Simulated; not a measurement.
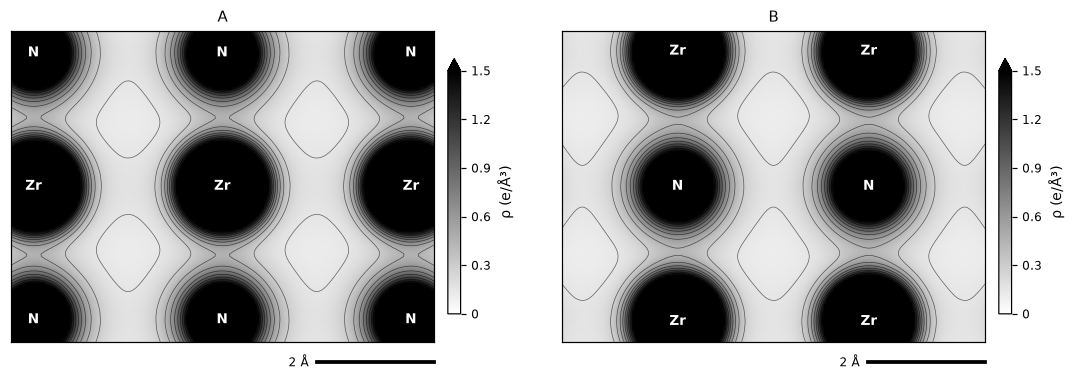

ZrN. The valence pseudo-density of two cells that differ in size, on the (011̄) plane of each (indices in the axes of the calculation cell), at one length scale and on one colour scale; one has 11.9 and the other 12.4 Å³ an atom.

Theory: DFT, LDA, PAW with the program's default frozen-core files, scalar-relativistic.

The larger cell:

```xyz
2
Lattice="0.0000 2.3143 2.3143 2.3143 0.0000 2.3143 2.3143 2.3143 0.0000" Properties=species:S:1:pos:R:3 pbc="T T T"
Zr    0.0000    0.0000    0.0000
N     2.3143    2.3143    2.3143
```

The smaller cell: a = 3.230 Å, b = 3.230 Å, c = 3.230 Å, α = 60.00°, β = 60.00°, γ = 60.00°.

> Which is the denser cell? Describe the effect of the change.

Panel A is the smaller cell, by 4 % in volume. From the larger cell to the smaller, the shortest Zr–N contact goes from 2.31 to 2.28 Å, and the density at its midpoint from 0.44 to 0.47 e/Å³; the pressure goes from −17 to −8 GPa.

Cost: of two timed runs behind this (inputs of 2 atoms), the shorter needed 2.8 s of wall time and the longer 16 s, on one thread of Intel Xeon Platinum 8259CL (Skylake/Cascade Lake). The hosts were shared, so the times are rough. The program was a development build.
